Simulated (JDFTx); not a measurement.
## Geometry relaxation, with input and output: AgCl

The run: geometry relaxation of AgCl (Fm-3m, 2 atoms in the cell). Method and program: Kohn-Sham DFT of a periodic cell, PBE with D2, PseudoDojo-SR-PBE-0.5-standard, no spin polarisation (JDFTx 1.7.0 (patched build)).

The structure derives from an entry of the Crystallography Open Database.

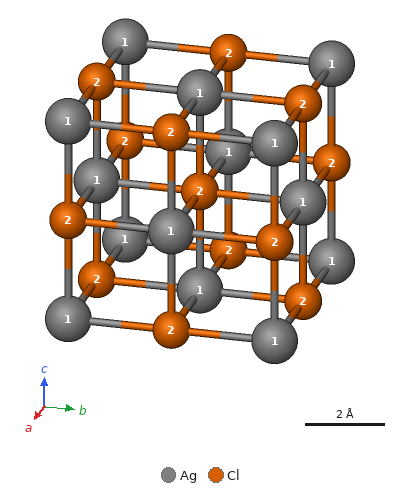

Figure 1. The input geometry (ball-and-stick view of the cell 4 times as large as that of the calculation, set on its symmetry axes, seen at an oblique angle; atoms are numbered from 1 in the order of the input). Near neighbours in the crystal (not all of them lie inside the picture): Ag has 6 Cl at 2.73 to 2.74 Å; Cl has 6 Ag at 2.73 to 2.74 Å.

## Input file
```
include AgCl.lattice
coords-type Lattice
include AgCl.ionpos

ion-species pseudo/Ag.upf
ion-species pseudo/Cl.upf
elec-cutoff 41 328
elec-ex-corr gga-PBE
van-der-waals
kpoint-folding 8 8 8
elec-smearing Fermi 0.0018374661
elec-n-bands 19
electronic-SCF nIterations 100 energyDiffThreshold 1e-09
electronic-minimize nIterations 30 energyDiffThreshold 1e-7
forces-output-coords Cartesian
lattice-minimize nIterations 40 energyDiffThreshold 1e-6

dump-name run.$VAR
dump End Ecomponents EigStats BandEigs Kpoints Forces Stress
```

## File AgCl.lattice
```
lattice \
    0.0000000000     5.1684009509     5.1684009509 \
    5.1684009509     0.0000000000     5.1684009509 \
    5.1684009509     5.1684009509     0.0000000000
```

## File AgCl.ionpos
```
ion Ag     0.0000000000     0.0000000000     0.0000000000 1
ion Cl     0.5000000000     0.5000000000     0.5000000000 1
```

Run on 1 thread of Arm Neoverse V2, 24 GiB of memory available, shared host.

Command:
```bash
jdftx -c 1 -i AgCl.in -o AgCl.out
```

## What the program printed
```
*************** JDFTx 1.7.0 (patched build) ***************

Input parsed successfully to the following command list (including defaults):
[... the input with its defaults ...]

---------- Setting up symmetries ----------

Found 48 point-group symmetries of the bravais lattice
Found 48 space-group symmetries with basis
Applied RMS atom displacement 0 bohrs to make symmetries exact.

---------- Initializing the Grid ----------
R =
[            0       5.1684       5.1684  ]
[       5.1684            0       5.1684  ]
[       5.1684       5.1684            0  ]
unit cell volume = 276.12
G =
[  -0.607846   0.607846   0.607846  ]
[   0.607846  -0.607846   0.607846  ]
[   0.607846   0.607846  -0.607846  ]
Minimum fftbox size, Smin = [  60  60  60  ]
Chosen fftbox size, S = [  60  60  60  ]

---------- Initializing tighter grid for wavefunction operations ----------
R =
[            0       5.1684       5.1684  ]
[       5.1684            0       5.1684  ]
[       5.1684       5.1684            0  ]
unit cell volume = 276.12
G =
[  -0.607846   0.607846   0.607846  ]
[   0.607846  -0.607846   0.607846  ]
[   0.607846   0.607846  -0.607846  ]
Minimum fftbox size, Smin = [  44  44  44  ]
Chosen fftbox size, S = [  48  48  48  ]

---------- Exchange Correlation functional ----------
Initalized PBE GGA exchange.
Initalized PBE GGA correlation.

---------- Setting up pseudopotentials ----------
Width of ionic core gaussian charges (only for fluid interactions / plotting) set to 0

Reading pseudopotential file 'pseudo/Ag.upf':
  'Ag' pseudopotential, 'PBE' functional
  Generated using ONCVPSP code by D. R. Hamann
  19 valence electrons, 4 orbitals, 6 projectors, 1001 radial grid points, with lMax = 2
    4S    l: 0   occupation:  2.0   eigenvalue: -3.493089
    4P    l: 1   occupation:  6.0   eigenvalue: -2.152308
    4D    l: 2   occupation: 10.0   eigenvalue: -0.273545
    5S    l: 0   occupation:  1.0   eigenvalue: -0.161880
  Core radius for overlap checks: 1.53 bohrs.

Reading pseudopotential file 'pseudo/Cl.upf':
  'Cl' pseudopotential, 'PBE' functional
  Generated using ONCVPSP code by D. R. Hamann
  7 valence electrons, 2 orbitals, 6 projectors, 1001 radial grid points, with lMax = 2
    3S    l: 0   occupation:  2.0   eigenvalue: -0.760417
    3P    l: 1   occupation:  5.0   eigenvalue: -0.315867
  Core radius for overlap checks: 1.71 bohrs.

Initialized 2 species with 2 total atoms.

Folded 1 k-points by 8x8x8 to 512 k-points.

---------- Setting up k-points, bands, fillings ----------
Reduced to 29 k-points under symmetry.
Computing the number of bands and number of electrons
Calculating initial fillings.
nElectrons:  26.000000   nBands: 19   nStates: 29

----- Setting up reduced wavefunction bases (one per k-point) -----
average nbasis = 3462.350 , ideal nbasis = 3462.329

Initializing DFT-D2 calculator:
	Ag:  C6:  427.91 Eh-a0^6  R0: 3.097 a0
	Cl:  C6:   87.94 Eh-a0^6  R0: 3.097 a0

---------- Setting up ewald sum ----------
Optimum gaussian width for ewald sums = 2.347398 bohr.
Real space sum over 1331 unit cells with max indices [  5  5  5  ]
Reciprocal space sum over 2197 terms with max indices [  6  6  6  ]

---------- Allocating electronic variables ----------
Initializing wave functions:  linear combination of atomic orbitals
Note: number of bands (19) exceeds available atomic orbitals (14)
Ag pseudo-atom occupations:   s ( 2 1 )  p ( 6 )  d ( 10 )
Cl pseudo-atom occupations:   s ( 2 )  p ( 5 )
	FillingsUpdate:  mu: +0.364756723  nElectrons: 26.000000
LCAOMinimize: Iter:   0  F: -162.4589940568689599  |grad|_K:  1.691e-03  alpha:  1.000e+00
	FillingsUpdate:  mu: +0.358368695  nElectrons: 26.000000
LCAOMinimize: Iter:   1  F: -162.4673537899816722  |grad|_K:  1.143e-04  alpha:  5.207e-01  linmin: -1.837e-01  cgtest:  4.176e-01
LCAOMinimize: Encountered beta<0, resetting CG.
	FillingsUpdate:  mu: +0.357296082  nElectrons: 26.000000
LCAOMinimize: Iter:   2  F: -162.4674011819193709  |grad|_K:  1.133e-05  alpha:  6.947e-01  linmin:  1.525e-02  cgtest: -5.147e-02
	FillingsUpdate:  mu: +0.357282490  nElectrons: 26.000000
LCAOMinimize: Iter:   3  F: -162.4674015485890379  |grad|_K:  1.612e-06  alpha:  5.500e-01  linmin:  1.146e-04  cgtest:  5.636e-02
	FillingsUpdate:  mu: +0.357293334  nElectrons: 26.000000
LCAOMinimize: Iter:   4  F: -162.4674015607705542  |grad|_K:  2.025e-07  alpha:  8.955e-01  linmin: -2.228e-04  cgtest:  6.105e-05
LCAOMinimize: Converged (|Delta F|<1.000000e-06 for 2 iters).

--------- Lattice Minimization ---------

-------- Electronic minimization -----------
Will mix electronic density at each iteration.
	FillingsUpdate:  mu: +0.357293334  nElectrons: 26.000000
	FillingsUpdate:  mu: +0.352000698  nElectrons: 26.000000
SCF: Cycle:  0   F: -162.496916133265273   dF: -2.951e-02   |Residual|: 4.985e-02   |deigs|: 1.161e-01
	FillingsUpdate:  mu: +0.346488635  nElectrons: 26.000000
SCF: Cycle:  1   F: -162.499814239979372   dF: -2.898e-03   |Residual|: 1.439e-02   |deigs|: 1.119e-02
	FillingsUpdate:  mu: +0.344818759  nElectrons: 26.000000
SCF: Cycle:  2   F: -162.500043778456615   dF: -2.295e-04   |Residual|: 4.307e-03   |deigs|: 3.167e-03
	FillingsUpdate:  mu: +0.345189527  nElectrons: 26.000000
SCF: Cycle:  3   F: -162.500051370698458   dF: -7.592e-06   |Residual|: 1.407e-03   |deigs|: 8.324e-04
	FillingsUpdate:  mu: +0.344941576  nElectrons: 26.000000
SCF: Cycle:  4   F: -162.500053703917217   dF: -2.333e-06   |Residual|: 7.758e-04   |deigs|: 5.961e-04
	FillingsUpdate:  mu: +0.345084311  nElectrons: 26.000000
SCF: Cycle:  5   F: -162.500054691191451   dF: -9.873e-07   |Residual|: 1.684e-04   |deigs|: 3.173e-04
	FillingsUpdate:  mu: +0.345103327  nElectrons: 26.000000
SCF: Cycle:  6   F: -162.500054868256001   dF: -1.771e-07   |Residual|: 1.170e-04   |deigs|: 1.585e-04
	FillingsUpdate:  mu: +0.345098476  nElectrons: 26.000000
SCF: Cycle:  7   F: -162.500054937228299   dF: -6.897e-08   |Residual|: 4.069e-05   |deigs|: 1.357e-04
	FillingsUpdate:  mu: +0.345097407  nElectrons: 26.000000
SCF: Cycle:  8   F: -162.500054960847621   dF: -2.362e-08   |Residual|: 1.953e-05   |deigs|: 1.237e-04
	FillingsUpdate:  mu: +0.345098692  nElectrons: 26.000000
SCF: Cycle:  9   F: -162.500054968995187   dF: -8.148e-09   |Residual|: 9.347e-06   |deigs|: 1.160e-04
	FillingsUpdate:  mu: +0.345100210  nElectrons: 26.000000
SCF: Cycle: 10   F: -162.500054972200132   dF: -3.205e-09   |Residual|: 3.977e-06   |deigs|: 1.391e-04
	FillingsUpdate:  mu: +0.345100409  nElectrons: 26.000000
SCF: Cycle: 11   F: -162.500054973237411   dF: -1.037e-09   |Residual|: 4.788e-06   |deigs|: 1.291e-04
	FillingsUpdate:  mu: +0.345100187  nElectrons: 26.000000
SCF: Cycle: 12   F: -162.500054973704749   dF: -4.673e-10   |Residual|: 1.869e-06   |deigs|: 1.557e-04
	FillingsUpdate:  mu: +0.345100020  nElectrons: 26.000000
SCF: Cycle: 13   F: -162.500054973826593   dF: -1.218e-10   |Residual|: 1.619e-06   |deigs|: 1.443e-04
SCF: Converged (|Delta E|<1.000000e-09 for 2 iters).

Setting wave functions to eigenvectors of Hamiltonian
# Lattice vectors:
R =
[            0       5.1684       5.1684  ]
[       5.1684            0       5.1684  ]
[       5.1684       5.1684            0  ]
unit cell volume = 276.12

# Strain tensor in Cartesian coordinates:
[            0            0            0  ]
[            0            0            0  ]
[            0            0            0  ]

# Stress tensor in Cartesian coordinates [Eh/a0^3]:
[  1.66307e-06            0            0  ]
[            0  1.66307e-06            0  ]
[            0            0  1.66307e-06  ]

# Ionic positions in lattice coordinates:
ion Ag   0.000000000000000   0.000000000000000   0.000000000000000 1
ion Cl   0.500000000000000   0.500000000000000   0.500000000000000 1

# Forces in Cartesian coordinates:
force Ag  -0.000000000000000  -0.000000000000000   0.000000000000000 1
force Cl   0.000000000000000   0.000000000000000  -0.000000000000000 1

# Energy components:
   Eewald =     -104.9484365845424918
       EH =       49.5689772415343555
     Eloc =     -147.5402480018640574
      Enl =        0.1992330506888451
     EvdW =       -0.0240822367513915
      Exc =      -27.6855054057040491
 Exc_core =        8.9715552272053927
       KE =       58.9584518155923902
-------------------------------------
     Etot =     -162.5000548938410248
       TS =        0.0000000799855636
-------------------------------------
        F =     -162.5000549738265931

LatticeMinimize: Iter:   0  F: -162.500054973826593  |grad|_K:  1.221e-04

#--- Lowdin population analysis ---
# oxidation-state Ag +0.562
# oxidation-state Cl -0.479

-------- Electronic minimization -----------
Will mix electronic density at each iteration.
	FillingsUpdate:  mu: +0.345100020  nElectrons: 26.000000
	FillingsUpdate:  mu: +0.345122222  nElectrons: 26.000000
SCF: Cycle:  0   F: -162.500054987778128   dF: -9.837e-11   |Residual|: 5.607e-06   |deigs|: 9.269e-05
	FillingsUpdate:  mu: +0.345121728  nElectrons: 26.000000
SCF: Cycle:  1   F: -162.500054987908300   dF: -1.302e-10   |Residual|: 4.577e-06   |deigs|: 2.100e-04
SCF: Converged (|Delta E|<1.000000e-09 for 2 iters).

Setting wave functions to eigenvectors of Hamiltonian
# Lattice vectors:
R =
[            0      5.16834      5.16834  ]
[      5.16834            0      5.16834  ]
[      5.16834      5.16834            0  ]
unit cell volume = 276.111

# Strain tensor in Cartesian coordinates:
[ -1.08296e-05            0            0  ]
[            0 -1.08296e-05            0  ]
[            0            0 -1.08296e-05  ]

# Stress tensor in Cartesian coordinates [Eh/a0^3]:
[  1.30598e-06            0            0  ]
[            0  1.30598e-06            0  ]
[            0            0  1.30598e-06  ]

# Ionic positions in lattice coordinates:
ion Ag   0.000000000000000  -0.000000000000000   0.000000000000000 1
ion Cl   0.500000000000000   0.500000000000000   0.500000000000000 1

# Forces in Cartesian coordinates:
force Ag  -0.000000000000000   0.000000000000000   0.000000000000000 1
force Cl   0.000000000000000   0.000000000000000  -0.000000000000000 1

# Energy components:
   Eewald =     -104.9495731426454626
       EH =       49.5681947754548560
     Eloc =     -147.5383149065841621
      Enl =        0.1992460908568671
     EvdW =       -0.0240834201630541
      Exc =      -27.6855105910626165
 Exc_core =        8.9715552267491638
       KE =       58.9584310594882268
-------------------------------------
     Etot =     -162.5000549079062182
       TS =        0.0000000800020751
-------------------------------------
        F =     -162.5000549879082996

LatticeMinimize: Iter:   1  F: -162.500054987908300  |grad|_K:  9.591e-05  alpha:  1.000e+00  linmin: -1.000e+00

#--- Lowdin population analysis ---
# oxidation-state Ag +0.562
# oxidation-state Cl -0.479

-------- Electronic minimization -----------
Will mix electronic density at each iteration.
	FillingsUpdate:  mu: +0.345121728  nElectrons: 26.000000
	FillingsUpdate:  mu: +0.345199003  nElectrons: 26.000000
SCF: Cycle:  0   F: -162.500055033120219   dF: -9.926e-10   |Residual|: 1.284e-05   |deigs|: 6.645e-05
	FillingsUpdate:  mu: +0.345197721  nElectrons: 26.000000
SCF: Cycle:  1   F: -162.500055033798077   dF: -6.779e-10   |Residual|: 7.274e-06   |deigs|: 3.824e-05
SCF: Converged (|Delta E|<1.000000e-09 for 2 iters).

Setting wave functions to eigenvectors of Hamiltonian
# Lattice vectors:
R =
[            0      5.16815      5.16815  ]
[      5.16815            0      5.16815  ]
[      5.16815      5.16815            0  ]
unit cell volume = 276.079

# Strain tensor in Cartesian coordinates:
[ -4.95178e-05            0            0  ]
[            0 -4.95178e-05            0  ]
[            0            0 -4.95178e-05  ]

# Stress tensor in Cartesian coordinates [Eh/a0^3]:
[   9.4477e-07            0            0  ]
[            0   9.4477e-07            0  ]
[            0            0   9.4477e-07  ]

# Ionic positions in lattice coordinates:
ion Ag   0.000000000000000  -0.000000000000000   0.000000000000000 1
ion Cl   0.500000000000000   0.500000000000000   0.500000000000000 1

# Forces in Cartesian coordinates:
force Ag  -0.000000000000000  -0.000000000000000   0.000000000000000 1
force Cl   0.000000000000000  -0.000000000000000   0.000000000000000 1

# Energy components:
   Eewald =     -104.9536336526404341
       EH =       49.5656242359850978
     Eloc =     -147.5317226686896959
      Enl =        0.1992668335447450
     EvdW =       -0.0240876486039456
      Exc =      -27.6855500550039970
 Exc_core =        8.9715552251389479
       KE =       58.9584927764800142
-------------------------------------
     Etot =     -162.5000549537892311
       TS =        0.0000000800088492
-------------------------------------
        F =     -162.5000550337980769

LatticeMinimize: Iter:   2  F: -162.500055033798077  |grad|_K:  6.938e-05  alpha:  1.000e+00  linmin: -1.000e+00
LatticeMinimize: Converged (|Delta F|<1.000000e-06 for 2 iters).

#--- Lowdin population analysis ---
# oxidation-state Ag +0.562
# oxidation-state Cl -0.479

Dumping 'run.eigStats' ...
	eMin: -2.977465 at state 0 ( [ +0.000000 +0.000000 +0.000000 ] spin 0 )
	HOMO: +0.325723 at state 4 ( [ +0.000000 +0.000000 +0.500000 ] spin 0 )
	mu  : +0.345198
	LUMO: +0.359036 at state 0 ( [ +0.000000 +0.000000 +0.000000 ] spin 0 )
	eMax: +0.876196 at state 20 ( [ +0.000000 +0.500000 +0.500000 ] spin 0 )
	HOMO-LUMO gap: +0.033313
	Optical gap  : +0.122098 at state 1 ( [ +0.000000 +0.000000 +0.125000 ] spin 0 )
Done!
```

## Trajectory as extended XYZ (Å, eV, eV/Å), 3 frames, from step=0 to step=2
```
2
Lattice="0.0000 2.7350 2.7350 2.7350 0.0000 2.7350 2.7350 2.7350 0.0000" Properties=species:S:1:pos:R:3:forces:R:3 step=0 energy=-4421.85176
Ag    0.0000    0.0000    0.0000    0.0000   0.0000   0.0000
Cl    2.7350    2.7350    2.7350    0.0000   0.0000   0.0000
2
Lattice="0.0000 2.7350 2.7350 2.7350 0.0000 2.7350 2.7350 2.7350 0.0000" Properties=species:S:1:pos:R:3:forces:R:3 step=1 energy=-4421.85176
Ag    0.0000    0.0000    0.0000    0.0000   0.0000   0.0000
Cl    2.7350    2.7350    2.7350    0.0000   0.0000   0.0000
2
Lattice="0.0000 2.7349 2.7349 2.7349 0.0000 2.7349 2.7349 2.7349 0.0000" Properties=species:S:1:pos:R:3:forces:R:3 step=2 energy=-4421.85176
Ag    0.0000    0.0000    0.0000    0.0000   0.0000   0.0000
Cl    2.7349    2.7349    2.7349    0.0000   0.0000   0.0000
```

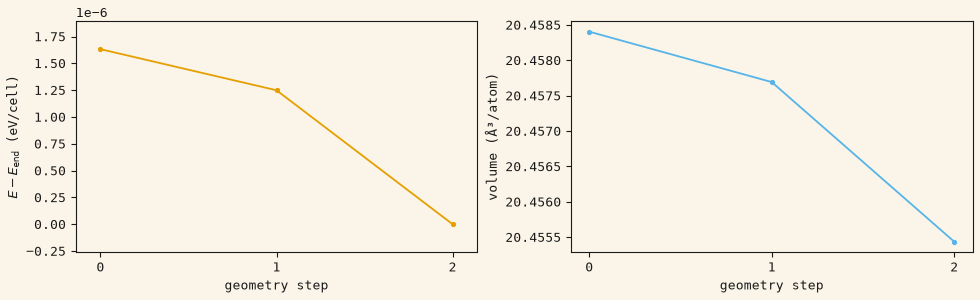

Figure 2. Progress of the relaxation, step by step (steps are counted from 0). No atom moves by more than 0.005 Å. The cell stays as it was. The space group stays Fm-3m (No. 225). The energy falls by next to nothing (0.0 meV per cell of the calculation) in 2 geometry steps. All forces vanish by symmetry, so only the cell relaxes.

## Summary

- outcome: converged
- space group (tolerance 0.01 Å): Fm-3m (225)
- electrons treated: 26
- free energy: −4421.8518 eV
- gap on the k-point mesh: 0.91 eV
- pressure: −0.03 GPa
- final volume: 40.91 Å³
- largest force (length of the vector) at the end: under 0.001 eV/Å
- final cell: a = 3.868 Å, b = 3.868 Å, c = 3.868 Å, α = 60.00°, β = 60.00°, γ = 60.00°
- wall time: 2.3 min
- peak memory: 0.14 GiB
